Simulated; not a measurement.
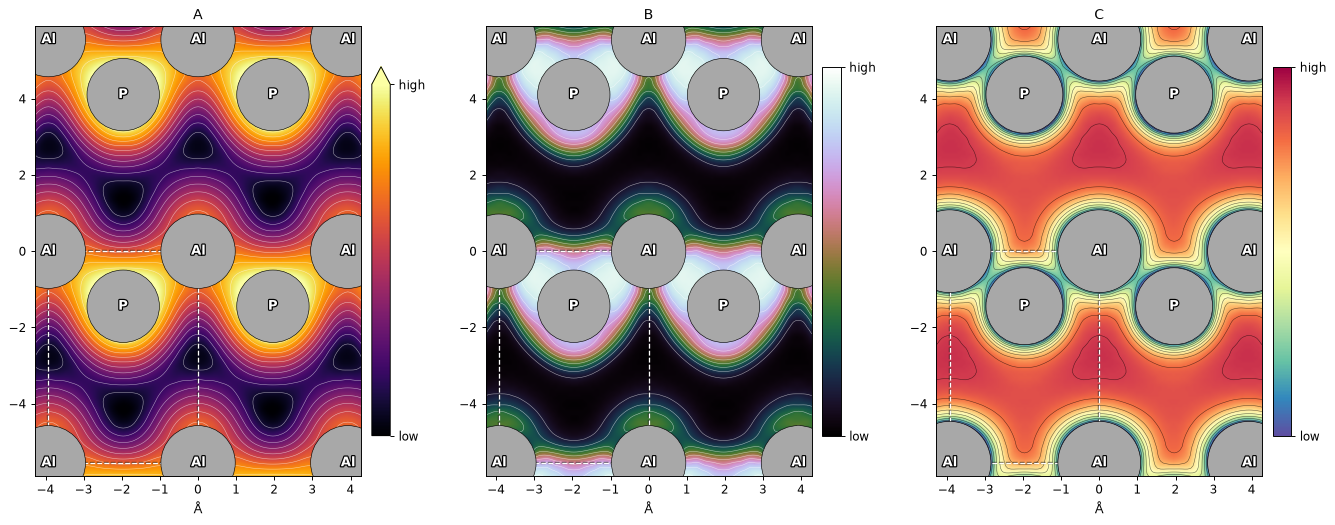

AlGaP₂: 3 fields on the (010) plane of the conventional cell, with unlabelled colour scales. Grey discs cover the atomic cores.

Space group P-4m2; a structure from a database of computed crystals, not necessarily the ambient phase; changed on purpose from its base cell (shift of P3 along [0 0 1], its symmetry partners moved alike: -0.050 A in the relaxed cell; volume per atom at fixed shape 21.4180); not relaxed (largest force 0.7 eV/Å); computed pressure about −6 GPa in this cell; PAW files of the earlier set (soft_1).

All numbers below come from an electronic-structure code, DFT LDA, scalar-relativistic, plane waves, PAW.

### The panels show electron localisation function, electrostatic potential energy of an electron and valence pseudo-density in some order. Assign them.

Panel A: valence pseudo-density. Panel B: electron localisation function. Panel C: electrostatic potential energy of an electron (low next to the atoms, rising into the space between them). From the grid: Al–P (2.44 Å): ρ at the midpoint is about 0.47 e/Å³; the ELF peaks at about 0.95 between the atoms: localised, covalent bonding.

Timing: the LDA single point behind this (4 atoms in its input) took 27 s of wall time on one thread of Arm Neoverse N1, with a peak memory of 0.38 GiB. The command was `dft run input.yaml --threads 1 --pin off --max-ram 2048MiB --backend cpu --events-out ev --progress --plain --runs-dir out`. The host was shared, so the time is rough. The program was a development build.
